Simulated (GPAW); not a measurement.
System: MoS₂ (space group R-3m).

Computed with GPAW 26.7.0: PAW DFT in plane waves, on a grid or in atomic orbitals, no spin polarisation; energies at scaled volumes of the given cell, shape and fractions fixed, counted from the fit's minimum, third-order Birch-Murnaghan fit. All runs: no spin polarisation.

- k mesh: 7×7×7
- occupations: Fermi–Dirac
- smearing width: 0.05 eV
- wave cutoff: 600 eV

Settings that differ: PBEsol: potentials PAW-data-sets-made-by gpaw-setup-for-the-functional; LDA: potentials GPAW-PAW-data-sets-(gpaw-data-1.2.1).

Predict the pressure against volume, with one curve for each functional. The cases: PBEsol; LDA.

The fitted equilibrium volumes, smallest first, are LDA 17.745, PBEsol 18.119 Å³/atom. The fitted bulk moduli, smallest first, are PBEsol 143.7, LDA 151.3 GPa. For PBEsol, the pressure falls from 14.03 GPa at volume 16.685 Å³/atom to −5.09 GPa at 18.815 Å³/atom, and changes sign near 18.11 Å³/atom. For LDA, the pressure falls from 10.52 GPa at volume 16.685 Å³/atom to −7.92 GPa at 18.815 Å³/atom, and changes sign near 17.73 Å³/atom.

PBEsol:
```
volume (Å³/atom)  pressure (GPa)
          16.685           14.03
          17.040            9.96
          17.395            6.29
          17.750            2.99
          18.105            0.01
          18.460           -2.67
          18.815           -5.09
```

LDA:
```
volume (Å³/atom)  pressure (GPa)
          16.685           10.52
          17.040            6.57
          17.395            3.03
          17.750           -0.16
          18.105           -3.03
          18.460           -5.60
          18.815           -7.92
```

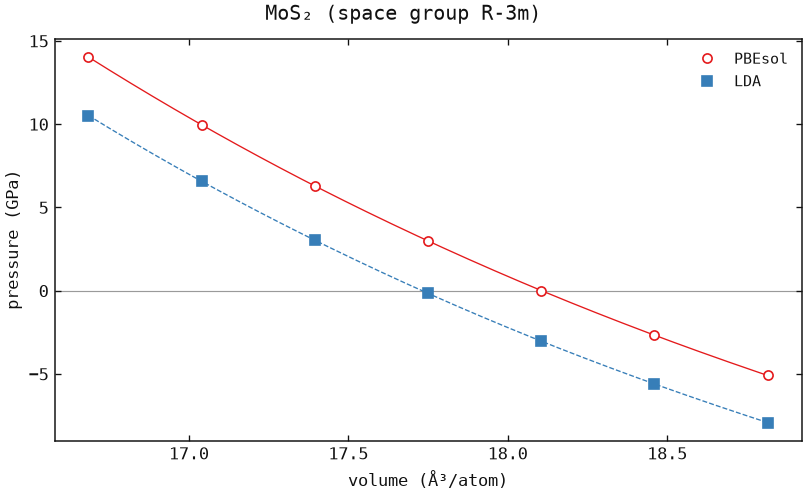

Caveats: the atomic fractions, and in a volume scan the shape, are frozen while scaling, which makes layered, chain and framework solids too stiff.

Wall times with 3 atoms in the input: LDA equation of state, 12 min on one thread of Arm Neoverse V2; PBEsol equation of state, 14 min on one thread of Intel Xeon at 2.7 GHz. Each time covers all that its run computed. The hosts were shared with other jobs.
